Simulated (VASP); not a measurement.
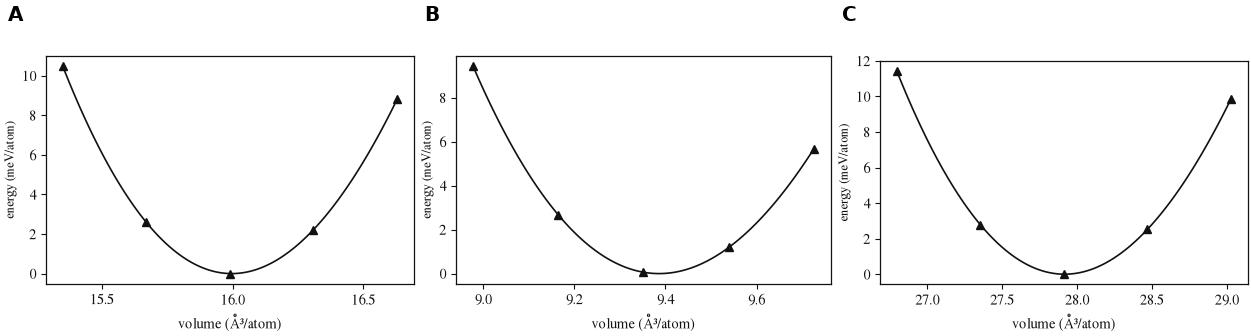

Each panel shows the energy against volume for one of these solids: LaP, Fm-3m (No. 225); MgO₂, Pa-3 (No. 205); TiAl, Pm-3m (No. 221).

Calculation (VASP 6.6.1): plane-wave DFT, no spin polarisation; energies at scaled volumes of the given cell, shape and fractions fixed, counted from the fit's minimum, third-order Birch-Murnaghan fit. Level: r2SCAN.

**Match the panels to the solids.**

A is TiAl (energy from 0.00 meV/atom to 10.48 meV/atom, V0 16 Å³/atom, B0 120 GPa); B is MgO₂ (energy from 0.06 meV/atom to 9.42 meV/atom, V0 9.386 Å³/atom, B0 157 GPa); C is LaP (energy from 0.00 meV/atom to 11.44 meV/atom, V0 27.92 Å³/atom, B0 76.1 GPa).

For MgO₂, limits of the calculation: the atomic fractions, and in a volume scan the shape, are frozen while scaling, which makes layered, chain and framework solids too stiff.

Timing: 18 timed runs behind this (r2SCAN equation of state; inputs of 2 to 12 atoms) needed 35 s to 9.3 min of wall time each (median 47 s), on 1 to 4 MPI ranks of Intel Xeon 6975P-C (Granite Rapids) or Intel Xeon Platinum 8259CL (Skylake/Cascade Lake). The hosts were shared with other jobs.
